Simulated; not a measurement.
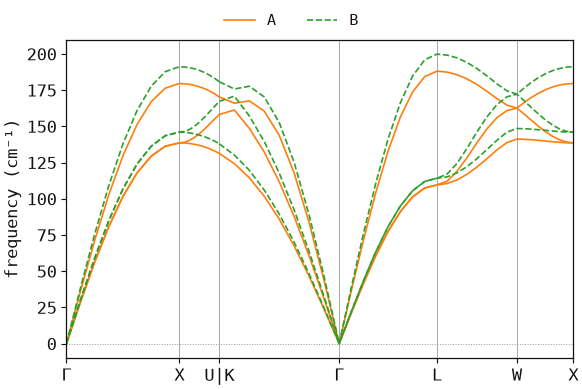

The figure compares two calculations of the phonon dispersion along Γ–X–U|K–Γ–L–W–X. The first is for Ir, space group Fm-3m (No. 225).

Cell as given: a = 2.728 Å, b = 2.728 Å, c = 2.728 Å, α = 60.00°, β = 60.00°, γ = 60.00°; 1 atom.

Computed with an electronic-structure code: harmonic phonon frequencies at points of high symmetry, interpolated from the force constants of a q mesh with the long-range term in polar insulators, imaginary frequencies are negative; plane waves with PAW datasets, Γ-centred k mesh. Level: PBEsol, no spin polarisation.

wave cutoff 420 eV; k mesh 20×20×20; occupations Fermi–Dirac; smearing width 0.15 eV; volume relative to the relaxed cell 1.02; phonon method linear response; q mesh 2×2×2.

In the second, the cell is compressed by 2.0 % in volume, to 14.07 Å³/atom.

> Which of A and B is the second calculation, and what did the change do?

B. The highest frequency on the path rises from 188.1 to 199.9 cm⁻¹ (+6.3 %) and the lowest frequency at U rises from 131.3 to 137.9 cm⁻¹ (+5.0 %). The shift of the highest frequency on the path amounts to a Grüneisen parameter of 3.07.

For both, limits of the calculation: metal sensitive to the k mesh.

Of two timed runs behind this (PBEsol phonon), the shorter took 47 s of wall time and the longer 52 s, on one thread of Intel Xeon 6975P-C (Granite Rapids). Launch command: `dft run input.yaml --threads 1 --pin off --max-ram 3072MiB --backend cpu --events-out ev --progress --plain --runs-dir out`. The hosts were shared, so the times are rough. The program was a development build.
